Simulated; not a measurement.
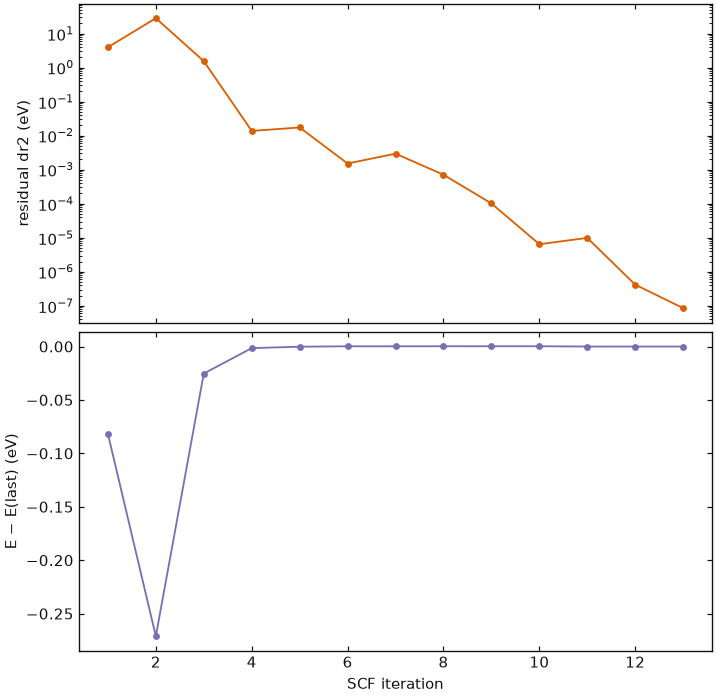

The plot shows the SCF iterations of a calculation: density residual dr2, Harris–Foulkes energy less its last value. The starting density is a sum of atomic densities corrected by a trained network.

InSb (slab, 8 atoms in the cell), run with an electronic-structure code.

```
crystal:
  lattice:
    - [4.6799645423, 0.0, 0.0]
    - [2.3402184606, 4.0528318092, 0.0]
    - [0.0, 0.0, 29.5193435514]
  atoms:
    - { symbol: In, position: [0.666710019, 0.666710019, 0.2879467826] }
    - { symbol: Sb, position: [0.3333809394, 0.3333809394, 0.3207541884] }
    - { symbol: In, position: [0.333289981, 0.333289981, 0.4183797923] }
    - { symbol: Sb, position: [0.6666190606, 0.6666190606, 0.4511871981] }
    - { symbol: In, position: [0.6666622751, 0.6666622751, 0.5500564995] }
    - { symbol: Sb, position: [0.3333369402, 0.3333369402, 0.5820014688] }
    - { symbol: In, position: [0.3332974581, 0.3332974581, 0.6814816422] }
    - { symbol: Sb, position: [0.6666176133, 0.6666176133, 0.7192477875] }
basis:
  ecutwfc: 420
  ecutrho_ratio: 1
kpoints:
  mp_grid: { grid: [6, 6, 1] }
hamiltonian:
  xc: pbe
scf:
  occupations: { method: gaussian, width: 0.1 }
  max_iter: 60
output:
  forces: true
  eigenvalues: true
efield:
  axis: 3
  dipole_correction: true
  ramp_width: 0.04
```

Run as:
```bash
dft run input.yaml --threads 2 --pin off --max-ram 5120MiB --backend cpu --events-out ev --progress --plain --runs-dir out
```

Q: How did this run end?

A: Converged, in 13 iterations. The residual comes down, with one marked jump up, by a factor of about 7, at step 2.

Q: Read the residual at the first and at the last step drawn.

A: It starts near 4 and ends near 9 × 10⁻⁸ eV.

Q: Is anything amiss with this input?

A: The input holds an odd setting (a density cutoff under four times that of the waves). The SCF closed; whether the result suffers isn't judged here.
